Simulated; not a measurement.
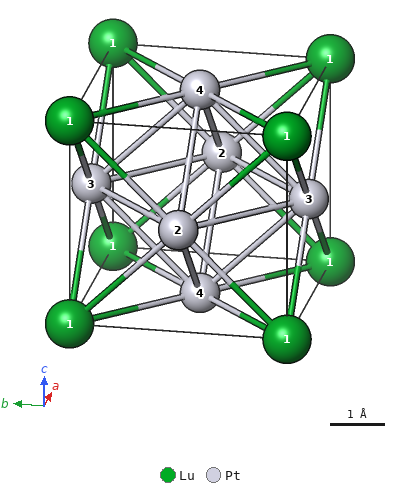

**Figure 1.** The structure (ball-and-stick view of the cell of the calculation, seen at an oblique angle; atoms are numbered from 1 in the order of the input). An atom can appear more than once, as a periodic image. Near neighbours in the periodic cell (some may lie outside the picture): Lu has 12 Pt at 2.88 to 2.90 Å; Pt has 4 Lu at 2.88 to 2.90 Å and 8 Pt at 2.88 to 2.90 Å.

## Field-gradient calculation, with input and output: LuPt₃

System: LuPt₃ (P4/mmm, 4 atoms in the cell).
Method: DFT, LDA, PAW with the program's default frozen-core files, scalar-relativistic, no spin polarisation.

The structure derives from an entry of the Crystallography Open Database. It belongs to a series of runs on one base structure; here: equal xx and yy strain of +2 %, PAW files. Figures and captions count atoms from 1; the log counts them from 0 in places.

**Input**
```yaml
crystal:
  lattice:
    - [4.10754, 0.0, 0.0]
    - [0.0, 4.10754, 0.0]
    - [0.0, 0.0, 4.027]
  atoms:
    - { symbol: Lu, position: [0.0, 0.0, 0.0] }
    - { symbol: Pt, position: [0.0, 0.5, 0.5] }
    - { symbol: Pt, position: [0.5, 0.0, 0.5] }
    - { symbol: Pt, position: [0.5, 0.5, 0.0] }
kpoints:
  mp_grid: { grid: [8, 8, 8] }
scf:
  occupations: { method: fermi_dirac, width: 0.03 }
hamiltonian:
  xc: lda
  pseudopotentials: { kind: paw }
output:
  forces: true
  stress: true
  eigenvalues: true
  efg: { contact_densities: true }
```

Run as:
```bash
dft run input.yaml --threads 1 --pin off --max-ram 4096MiB --backend cpu --events-out ev --progress --plain --runs-dir out
```

**The program's output**
```
Lu, Pt: output.efg is read without spin–orbit coupling, which moves field gradients at and beside such atoms by some per cent and up to a factor of two; PAW files take it under magnetization.noncollinear and magnetization.spin_orbit
Engine: dft, aarch64-unknown-linux-gnu
Pseudopotentials: kind: paw
Pseudopotential: Lu, paw, valence charge 25, recommended cutoff 420 eV (normal), Lu.paw
Pseudopotential: Pt, paw, valence charge 18, recommended cutoff 420 eV (normal), Pt.paw
Functional definition: SPW92
  exchange = slater_x
  correlation = pw_c
Crystal: 4 atoms, lattice volume = 67.943 Å³
Basis set: ecut = 420 eV, 1341 PW (Γ)
Bands: 48, of which v1, the nominal top of the filled ones, is band 40 counted from 1 (39 counted from 0)
Symmetry: 16 space group operations
Space group: P4/mmm (ITA 123), of the structure as read, at distance tolerance 4.1e-5 Å
k-points: 75 of 512
Non-local potential: Lu, projectors of the file, l = 0: 3, l = 1: 2, l = 2: 2, l = 3: 3
Non-local potential: Pt, projectors of the file, l = 0: 3, l = 1: 2, l = 2: 2, l = 3: 1
PAW form: soft (Blöchl's): semilocal exchange-correlation on the pseudo side does not see the compensation charge
PAW frozen core: Lu, regenerated for the run's functional, and the local potential with it (the file was generated under x = pbe(κ = 0.804, μ = 0.2195149727645171), c = pbe(β = 0.06672455060314922))
PAW frozen core: Pt, regenerated for the run's functional, and the local potential with it (the file was generated under x = pbe(κ = 0.804, μ = 0.2195149727645171), c = pbe(β = 0.06672455060314922))
PAW one-centre angular grid: Lu, 590 points (default); XC on 64 Gauss nodes
PAW one-centre angular grid: Pt, 590 points (default); XC on 64 Gauss nodes
Initial density: superposition of atomic densities (neutral atoms: chi_scale 0, normalization atom), corrected by the library's trained network
Initial wavefunctions: pseudopotential atomic-orbital guess
Functional: x = slater, c = lda
SCF iter   1: F=—  HF=-51232.073622 eV  |F-HF|=—  |Δ(HF+E_count)|=         —  Δρ=7.40e-3  dr2=4.09e-2  ethr=1.77e-3  ⟨swp⟩=5.9  Hψ=15851  notcnv=0  defer=7
preconditioner: auto → Kerker (q_TF=auto, 2.798 Å⁻¹)  [metal: Δε(μ)=0.006 eV  Ē_g=10.606 eV  σ=0.030 eV  W_gap=0.05  n_scr=26 (ndim 8)  ℏωp=32.8 eV  f_vac=0.000  D(μ)=4.72/eV (n_scr^D=56)]
SCF iter   2: F=—  HF=-51232.067273 eV  |F-HF|=—  |Δ(HF+E_count)|=   6.35e-3  Δρ=3.99e-3  dr2=1.25e-2  ethr=5.18e-5  ⟨swp⟩=2.7  Hψ=7702  notcnv=0  defer=159
SCF iter   3: F=—  HF=-51232.066519 eV  |F-HF|=—  |Δ(HF+E_count)|=   7.54e-4  Δρ=1.36e-3  dr2=2.04e-3  ethr=1.58e-5  ⟨swp⟩=2.1  Hψ=6192  notcnv=0  defer=159
SCF iter   4: F=—  HF=-51232.065117 eV  |F-HF|=—  |Δ(HF+E_count)|=   1.40e-3  Δρ=7.15e-4  dr2=5.53e-4  ethr=2.58e-6  ⟨swp⟩=3.0  Hψ=6638  notcnv=0  defer=159
SCF iter   5: F=—  HF=-51232.064916 eV  |F-HF|=—  |Δ(HF+E_count)|=   2.01e-4  Δρ=1.98e-4  dr2=3.39e-5  ethr=7.00e-7  ⟨swp⟩=2.2  Hψ=6449  notcnv=0  defer=175
SCF iter   6: F=—  HF=-51232.064914 eV  |F-HF|=—  |Δ(HF+E_count)|=   2.37e-6  Δρ=6.23e-5  dr2=2.65e-6  ethr=4.29e-8  ⟨swp⟩=2.2  Hψ=6184  notcnv=0  defer=175
SCF iter   7: F=—  HF=-51232.064912 eV  |F-HF|=—  |Δ(HF+E_count)|=   1.43e-6  Δρ=1.66e-5  dr2=1.78e-7  ethr=3.35e-9  ⟨swp⟩=3.0  Hψ=7340  notcnv=0  defer=175
SCF iter   8: F=-51232.064912 eV  HF=-51232.064912 eV  |F-HF|=6.48e-9  |Δ(HF+E_count)|=   1.10e-7  Δρ=4.52e-6  dr2=1.18e-8  ethr=1.27e-10  ⟨swp⟩=11.4  Hψ=21411  notcnv=0
SCF 1 converged in 8 iterations: F = -51232.064912 eV  dr2 = 1.18e-8
  greatest PAW one-centre occupation: 1.000 electrons in one spin orbital (limit 2), on the Pt atom at site 3 (counted from 0), in its partial waves of l = 0
SCF converged after 8 iterations
Free energy (F): -51232.064912 eV
Harris-Foulkes:  -51232.064912 eV  (|F-HF|=6.48e-9)
Internal energy: -51232.052847 eV  (E = F + TS)
E sigma→0 (E₀):  -51232.058880 eV
Entropy (-TS):   -0.012065 eV (-3.016 meV/atom)
Fermi energy:    20.659633 eV
--- Per-component energies (eV) ---
  E_band       = -316.517695
  E_kinetic    = 2337.365683
  E_local      = -10535.746044  (includes V_loc(G=0)·N_el)
  E_nonlocal   = 1207.884857
  E_hartree    = 4192.659013
  E_xc         = -999.621614
  E_vxc        = -1168.792442  (∫ρ·V_xc dr)
  E_paw        = -34670.226610  (= ΣΔE_a)
  E_vpaw       = -542.552272  (= ΣTr[D̂ρ^β])
  E_aug_tail   = 0.000601  (compensation charges beyond the density's cutoff)
  E_ewald      = -12768.078976
  E_core_change = 3.710243  (= ΣΔE_core)
  E_smearing   = -0.012065  (= −TS)
  E_closure    = -0.000000  (closes the sum)
  Σ components = -51232.064912   (vs F -51232.064912, Δ=0.00e0)
--- Forces (eV/Å), atoms counted from 1 ---
  atom   1  Lu    -0.00000000     0.00000000     0.00000000
  atom   2  Pt     0.00000000     0.00000000     0.00000000
  atom   3  Pt     0.00000000     0.00000000     0.00000000
  atom   4  Pt     0.00000000    -0.00000000     0.00000000
  max |Σ_I F_I| component: 1.40e-28 eV/Å
--- Stress (GPa, compression-positive) ---
      -13.030158       0.000000       0.000000
        0.000000     -13.030158       0.000000
        0.000000       0.000000     -11.312795
  P = ⅓ Tr σ = -12.4577 GPa (-124.577 kbar)
--- PAW observables at the nuclei: V_zz in 10²¹ V/m², potentials from the cell's mean, atoms counted from 1 ---
  atom   1  Lu V_zz =    +0.225611   η = 0.0000   by run symmetry: allowed
            electrostatic potential = -13880.830528 V   contact ρ = 6938650.293378 e/Å³
  atom   2  Pt V_zz =    -5.372724   η = 0.0195   by run symmetry: allowed
            electrostatic potential = -16126.006174 V   contact ρ = 12038609.882120 e/Å³
  atom   3  Pt V_zz =    -5.372724   η = 0.0195   by run symmetry: allowed
            electrostatic potential = -16126.006174 V   contact ρ = 12038609.882120 e/Å³
  atom   4  Pt V_zz =    -3.666924   η = 0.0000   by run symmetry: allowed
            electrostatic potential = -16125.999024 V   contact ρ = 12038606.723578 e/Å³
--- Band table (eV; the first three rows and the last of 75) ---
  k-point 0: bands = ["-77.4673", "-77.4494", "-77.4486", "-34.3115", "-31.6846", "-31.6786", "-31.6786", "-31.5582", "-31.5478", "-31.5478", "-31.4761", "-31.4733", "-31.4733", "-5.0800", "-5.0800", "-5.0783", "11.9837", "15.0091", "15.0279", "15.0628", "15.4575", "15.4599", "15.4599", "16.8590", "16.8590", "16.8596", "16.8715", "16.8715", "16.8723", "16.8773", "18.0811", "18.0811", "18.2391", "19.6297", "19.8075", "20.6023", "20.9602", "21.0868", "21.0868", "23.2633", "23.2633", "23.6125", "24.6992", "24.9304", "27.6249", "27.7815", "27.7815", "30.9573"]
  k-point 1: bands = ["-77.4666", "-77.4494", "-77.4493", "-34.3121", "-31.6765", "-31.6738", "-31.6738", "-31.5585", "-31.5488", "-31.5488", "-31.4839", "-31.4772", "-31.4772", "-5.0937", "-5.0819", "-5.0819", "12.1952", "15.1166", "15.1672", "15.1860", "15.5205", "15.5748", "15.5748", "16.8495", "16.8495", "16.8554", "16.8734", "16.8734", "16.8739", "16.8821", "18.1364", "18.1581", "18.1581", "19.6538", "19.6729", "20.4581", "20.5090", "20.5090", "20.9608", "22.3173", "23.5745", "23.5745", "24.6543", "25.5043", "27.5642", "27.6102", "27.6102", "29.1271"]
  k-point 2: bands = ["-77.4648", "-77.4511", "-77.4493", "-34.3135", "-31.6606", "-31.6606", "-31.6535", "-31.5593", "-31.5524", "-31.5524", "-31.5062", "-31.4868", "-31.4868", "-5.1304", "-5.0867", "-5.0867", "12.8033", "15.3020", "15.5075", "15.6302", "15.6925", "15.9102", "15.9102", "16.8297", "16.8297", "16.8436", "16.8767", "16.8822", "16.8822", "16.9012", "17.8617", "18.3281", "18.3281", "19.2998", "19.4982", "19.4982", "19.6885", "20.0573", "20.4641", "20.9621", "23.6244", "23.6244", "24.5173", "25.6029", "27.4328", "27.5798", "27.9084", "27.9084"]
  k-point 74: bands = ["-77.4555", "-77.4548", "-77.4548", "-34.3088", "-31.7473", "-31.6608", "-31.6608", "-31.6469", "-31.4946", "-31.4833", "-31.4826", "-31.4777", "-31.4777", "-5.1293", "-5.1182", "-5.1182", "14.6476", "14.6536", "14.6536", "15.2028", "16.8433", "16.8633", "16.8662", "16.8662", "16.8730", "16.8751", "16.8751", "17.2529", "17.3819", "17.3819", "18.1221", "18.1221", "18.2057", "18.5551", "18.7463", "20.5690", "20.6287", "20.6287", "20.7064", "21.6229", "21.6229", "21.6715", "23.3461", "23.3461", "23.4992", "27.0833", "27.1538", "29.9335"]
```

**Summary**

```tsv
quantity	value
outcome	converged
space group (tolerance 0.01 Å)	P4/mmm (123)
electrons treated	79
free energy	−51232.0649 eV
Fermi energy	20.660 eV
pressure	−12.46 GPa
field gradient V_zz (10²¹ V/m²)	Lu 0.23, Pt −5.37, Pt −5.37, Pt −3.67
largest force (length of the vector)	under 0.001 eV/Å
hardware	1 thread of Arm Neoverse V2, 112 GiB of memory available, shared host
wall time	18 s
peak memory	0.51 GiB
```

The program warns: the field gradients leave out spin–orbit coupling. Spin–orbit coupling is left out, which matters for Pt. The cell is under a tension of 12.5 GPa at this level, so it is not at its volume of zero pressure.
